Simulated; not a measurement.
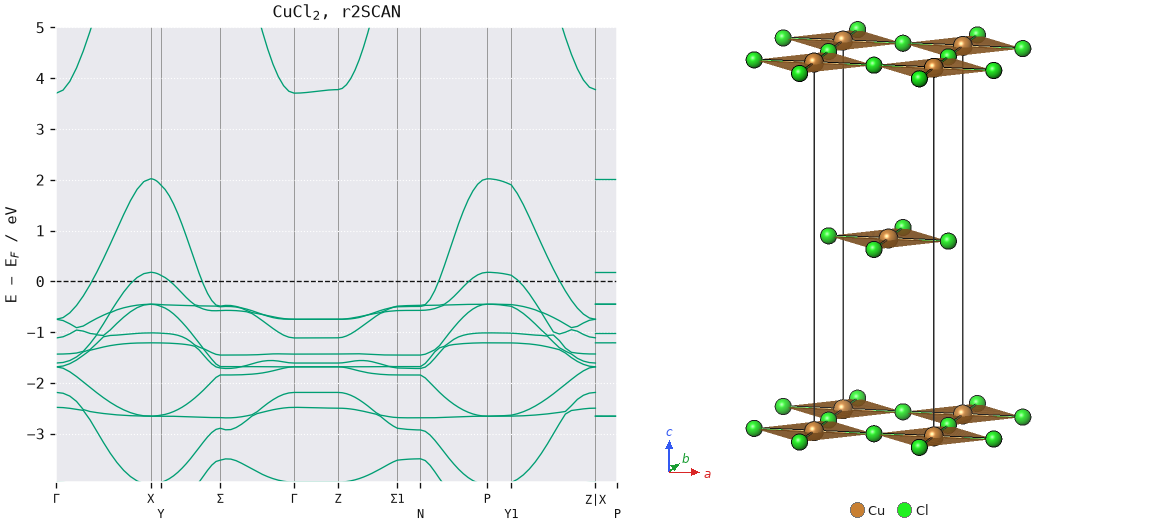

Band structure, beside the structure. Energies are counted from the Fermi level.

System: CuCl$_{2}$, space group I4/mmm (No. 139), 3 atoms in the primitive cell.

Space group I4/mmm (No. 139). a = 4.510 Å, b = 4.510 Å, c = 13.720 Å, α = 90.00°, β = 90.00°, γ = 90.00°
```
atom  site  symmetry       x       y       z
  Cu    2a     4/mmm  0.0000  0.0000  0.0000
  Cl    4c      mmm.  0.5000  0.0000  0.0000
```

r2SCAN, built-in PAW, no spin polarisation, no spin-orbit coupling, 8×8×8 k mesh, 500 eV cutoff, Fermi-Dirac smearing of 0.05 eV.

### Does this material conduct, going by its bands?

A metal: 2 bands cross the Fermi level along this path.

### Which levels at Y lie nearest to the Fermi level?

At Y the nearest levels lie 0.46 eV below and 0.12 eV above the Fermi level.

An odd number of electrons without spin polarisation forces a metal; a magnetic or distorted state may lie lower. The run has no spin polarisation, though such a crystal can be magnetic. Semilocal functionals often make such compounds metallic where correlation or magnetic order opens a gap, which also shifts bond lengths. The PAW data sets were made with another functional. Most measured crystals of this composition in the Crystallography Open Database have another space group (No. 12). In reduced coordinates of the cell that was run, X is (−0.5, 0.5, 0), Y is (−0.5, 0.5, −0.054), Σ is (−0.277, 0.277, −0.277), Z is (0.5, 0.5, −0.5), Σ1 is (0.277, 0.723, −0.723), N is (0, 0.5, −0.5), P is (−0.25, 0.75, −0.25) and Y1 is (0.054, 0.946, −0.5).

Timing: the r2SCAN band structure behind this (3 atoms in its input) needed 24 s of wall time on 2 threads of Arm Neoverse V2, with a peak memory of 1.5 GiB. The command was `dft run input.yaml --threads 2 --pin off --max-ram 5632MiB --backend cpu --events-out ev --progress --plain --runs-dir out`. The host was shared, so the time is rough. The program was a development build.
